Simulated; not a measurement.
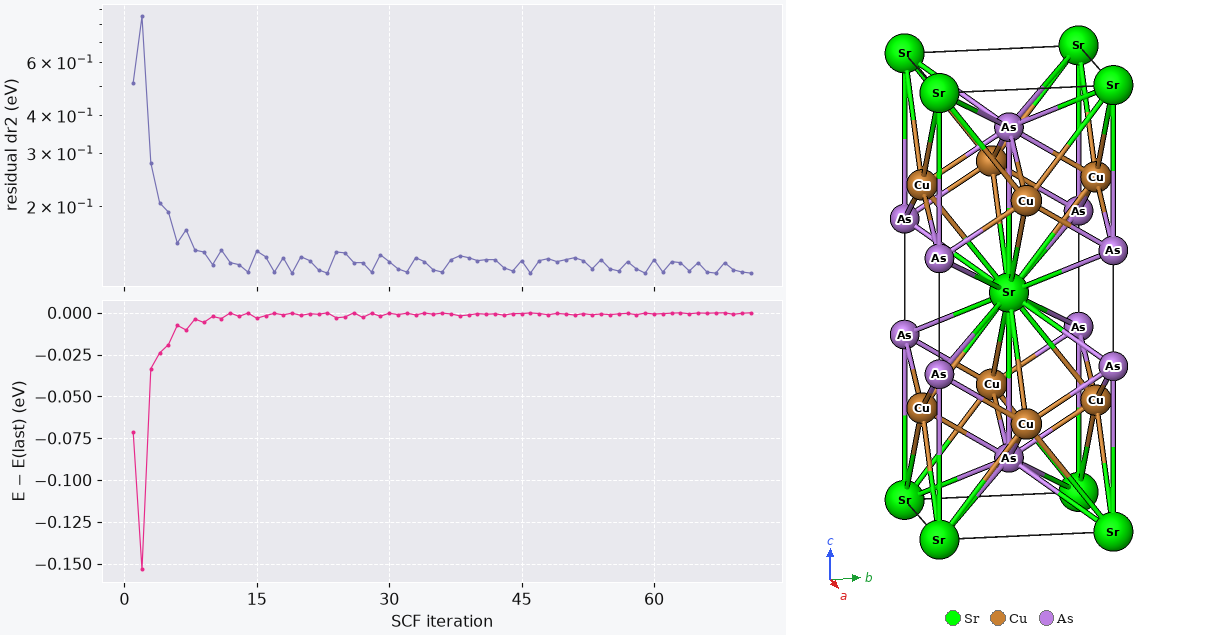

Beside the plot: the structure in its conventional cell.

The plot shows the SCF iterations of a calculation: density residual dr2, Harris–Foulkes energy less its last value. The starting density is a sum of atomic densities corrected by a trained network.

The run: SrCu2As2 (I4/mmm, 5 atoms in the cell), by the program, DFT LDA, scalar-relativistic, plane waves, PAW; cutoff 420 eV, 2×2×2 k-mesh, fixed occupations.

Q: How did this run end?

A: Not converged after 71 iterations. The residual stalls around 0.1 from about step 4 on.

Timing: the LDA single point behind this (5 atoms in its input) lasted 19 s of wall time on one thread (processor not recorded). The program was a development build.
